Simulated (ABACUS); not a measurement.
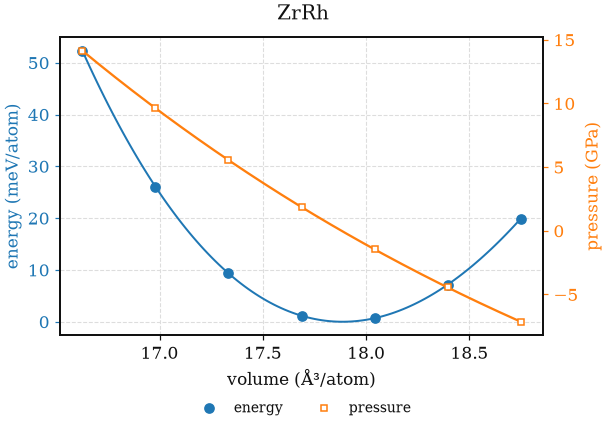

Plotted: energy and pressure against volume for ZrRh, space group Pm-3m (No. 221).

The given structure:
```xyz
2
Lattice="3.2827 0.0000 0.0000 0.0000 3.2827 0.0000 0.0000 0.0000 3.2827" Properties=species:S:1:pos:R:3 pbc="T T T"
Rh    0.0000    0.0000    0.0000
Zr    1.6414    1.6414    1.6414
```

How it was computed, with ABACUS 3.10.1: DFT in plane waves or numerical atomic orbitals with pseudopotentials, no spin polarisation; energies at scaled volumes of the given cell, shape and fractions fixed, counted from the fit's minimum, third-order Birch-Murnaghan fit. Level: PBE.

```csv
setting,value
k mesh,8×8×8
occupations,Fermi–Dirac
smearing width,0.05 eV
potentials,PseudoDojo NC SR 0.4.1 PBE standard
wave cutoff,1211 eV
density cutoff,4844 eV
program settings,basis pw
```

How stiff is the solid, and where is its volume at rest?

A third-order Birch–Murnaghan fit gives V0 = 17.89 Å³/atom, B0 = 166 GPa and B′ = 4.2.

Read off the course of the pressure.

It falls from 14.14 GPa at volume 16.63 Å³/atom to −7.14 GPa at 18.75 Å³/atom, and changes sign near 17.89 Å³/atom.

The computed values:

```json
{"volume (Å³/atom)": "16.63", "energy (meV/atom)": "52.31", "pressure (GPa)": "14.14"}
{"volume (Å³/atom)": "16.98", "energy (meV/atom)": "26.08", "pressure (GPa)": "9.63"}
{"volume (Å³/atom)": "17.33", "energy (meV/atom)": "9.34", "pressure (GPa)": "5.55"}
{"volume (Å³/atom)": "17.69", "energy (meV/atom)": "1.16", "pressure (GPa)": "1.86"}
{"volume (Å³/atom)": "18.04", "energy (meV/atom)": "0.69", "pressure (GPa)": "-1.46"}
{"volume (Å³/atom)": "18.40", "energy (meV/atom)": "7.18", "pressure (GPa)": "-4.45"}
{"volume (Å³/atom)": "18.75", "energy (meV/atom)": "19.92", "pressure (GPa)": "-7.14"}
```

Timing: 8 timed runs behind this (PBE equation of state; inputs of 2 atoms) needed 6 to 46 s of wall time each (median 6.3 s), on 4 MPI ranks of Intel Xeon 6975P-C (Granite Rapids). Launch command: `OMP_NUM_THREADS=1 mpirun -np 4 abacus > log`. The hosts were shared with other jobs, which can slow a run.
